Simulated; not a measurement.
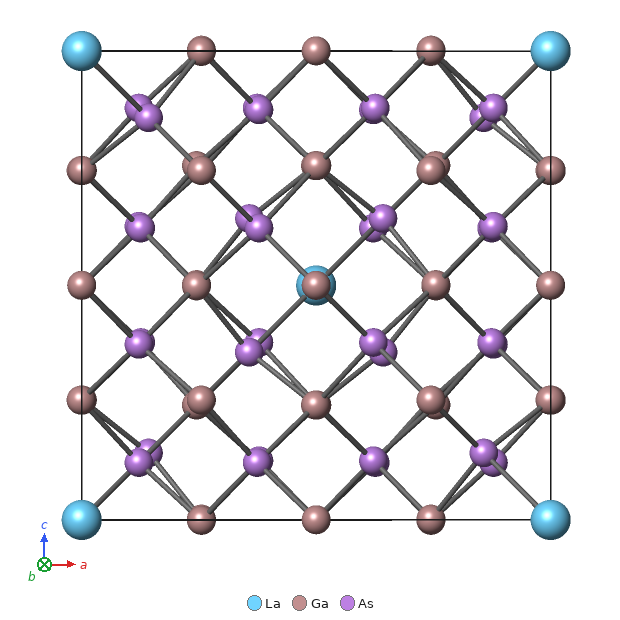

An orthographic ball-and-stick view of the structure, along the b axis. The drawn cell (a repeat of the simulation cell) is drawn as a box.

The lattice constants are a = 11.492 Å, b = 11.492 Å, c = 11.492 Å, α = 90.00°, β = 90.00°, γ = 90.00°.

The composition is LaGa15As16.

Q: To which atoms is each Ga bonded?

A: Each Ga has four As in a tetrahedral arrangement at about 2.4 Å.

Q: What lies around La?

A: Four As in a tetrahedral arrangement at about 2.8 Å.

Q: Describe the bonded network.

A: The bonds build a three-dimensional framework.

The initial geometry was a structure listed in the Materials Project, repeated into a supercell with a point defect put in. The atoms were relaxed in a fixed cell with the program, DFT PBE, scalar-relativistic, plane waves, PAW.

Timing: the PBE relaxation behind this (32 atoms in its input) needed 6.3 min of wall time on 8 threads of Arm Neoverse V2, with a peak memory of 7.8 GiB. The host was shared with other jobs. The program was a development build.
